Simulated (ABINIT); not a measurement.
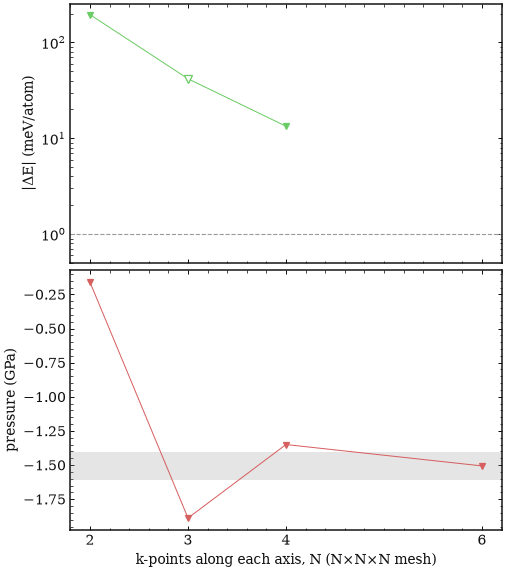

Convergence test: the k-point mesh is varied and all else is held.
- system: CsSnI₃ (Pm-3m, 5 atoms in the cell)
- method: ABINIT 10.8.3, Kohn-Sham DFT of a periodic cell, LDA, JTH PAW LDA v2.0; cutoff 544.23 eV, Fermi–Dirac smearing of 0.05 eV
ΔE is the free energy less its value at the densest setting, 6×6×6.
Dashed lines or grey bands mark the tolerance: 1 meV/atom and 0.1 GPa.
On logarithmic panels, open markers lie below the reference value and filled ones above.

Q: What is enough for the free energy to 1 meV/atom?

A: The free energy at the last setting but one, 4×4×4, is still more than 1 meV/atom from the densest setting's value, so the scan doesn't show it converged. It is off by 190 meV/atom at 2×2×2, 42 meV/atom at 3×3×3 and 13 meV/atom at 4×4×4. The system has a gap at this level.

Q: How does the pressure behave (tolerance 0.1 GPa)?

A: The pressure at the last setting but one, 4×4×4, is still more than 0.1 GPa from the densest setting's value, so the scan doesn't show it converged. It is −0.16 GPa at 2×2×2, −1.89 GPa at 3×3×3, −1.35 GPa at 4×4×4 and −1.51 GPa at 6×6×6.

Run times: 4 timed runs behind this (LDA single point; inputs of 5 atoms) needed 19 s to 3.4 min of wall time each, on one thread of Arm Neoverse V1 or Intel Xeon at 2.7 GHz. Launch command: `abinit run.abi > log 2>&1`. The hosts were shared, so the times are rough.
